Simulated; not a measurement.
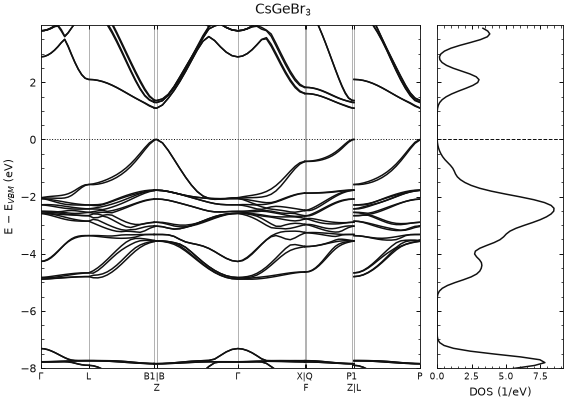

Band structure and density of states. Energies are counted from the top of the valence band. The DOS curve is built from the levels of the k mesh with Gaussians 0.55 eV wide, which also blur the band edges; ripples of that width can come from the mesh.

What lattice type does the k path imply?

Answer. A rhombohedral lattice: the path Γ–L–B1|B–Z–Γ–X|Q–F–P1–Z|L–P runs through the special points of its Brillouin zone.

This input was run:

```yaml
crystal:
  lattice:
    - [3.9692828316, 2.2916665113, 3.3349688208]
    - [-3.9692828316, 2.2916665113, 3.3349688208]
    - [0.0, -4.5833330226, 3.3349688208]
  atoms:
    - { symbol: Cs, position: [0.00130404, 0.00130404, 0.00130404] }
    - { symbol: Br, position: [0.50547246, 0.02866813, 0.50547246] }
    - { symbol: Br, position: [0.50547246, 0.50547246, 0.02866813] }
    - { symbol: Br, position: [0.02866813, 0.50547246, 0.50547246] }
    - { symbol: Ge, position: [0.47708291, 0.47708291, 0.47708291] }
hamiltonian:
  xc: pbesol
  pseudopotentials: { kind: paw_fr }
magnetization:
  noncollinear: true
  spin_orbit: true
kpoints:
  mp_grid: { grid: [5, 5, 5] }
  band_path:
    path:
      - [[0.0, 0.0, 0.0], [0.5, 0.0, 0.0], [0.5, 0.4814618087, -0.4814618087]]
      - [[0.5185381913, 0.5, 0.4814618087], [0.5, 0.5, 0.5], [0.0, 0.0, 0.0], [0.4907309044, 0.0, -0.4907309044]]
      - [[0.5092690956, 0.4907309044, 0.0], [0.5, 0.5, 0.0], [0.5092690956, 0.5092690956, 0.4814618087], [0.5, 0.5, 0.5]]
      - [[0.5, 0.0, 0.0], [0.5185381913, 0.4907309044, 0.4907309044]]
    npoints: 14
scf:
  occupations: { method: fermi_dirac, width: 0.05 }
  n_extra_bands: 12
output:
  forces: true
  stress: true
  eigenvalues: true
  fatbands: false
  write_density: true
  write_potential: true
  elf: true
  volumetric_format: npy
```

System: CsGeBr₃, space group R3m, 5 atoms in the primitive cell.

Method: PBEsol, built-in PAW, spin-orbit coupling, no magnetisation, 5×5×5 k mesh, 420 eV cutoff, Fermi-Dirac smearing of 0.05 eV.

Is there a gap? Give its size, its kind and where the band edges lie.

Answer. The bands leave a gap. The gap along this path is 1.09 eV and direct: both edges lie at Z. At P1 the lowest conduction band lies only 0.01 eV higher. At P1 the top valence band lies only 0.01 eV lower.

How much do the top valence band and the lowest conduction band disperse along the path?

Answer. The top valence band spans 2.1 eV and the lowest conduction band 2.5 eV.

The PAW data sets were made with another functional. LDA, GGA and most meta-GGA functionals understate gaps. The cell comes from a database of computed structures, and whether it is the stable form of this composition wasn't checked. In reduced coordinates of the cell that was run, L is (0.5, 0, 0), B1 is (0.5, 0.481, −0.481), B is (0.519, 0.5, 0.481), Z is (0.5, 0.5, 0.5), X is (0.491, 0, −0.491), Q is (0.509, 0.491, 0), F is (0.5, 0.5, 0), P1 is (0.509, 0.509, 0.481) and P is (0.519, 0.491, 0.491).

Run time: the PBEsol band structure with spin-orbit coupling behind this (5 atoms in its input) took 71 s (wall time) on 2 threads of Intel Xeon 6975P-C (Granite Rapids), with a peak memory of 1.7 GiB. Launch command: `dft run input.yaml --threads 2 --pin off --max-ram 5632MiB --backend cpu --events-out ev --progress --plain --runs-dir out`. The host was shared, and the program was a development build.
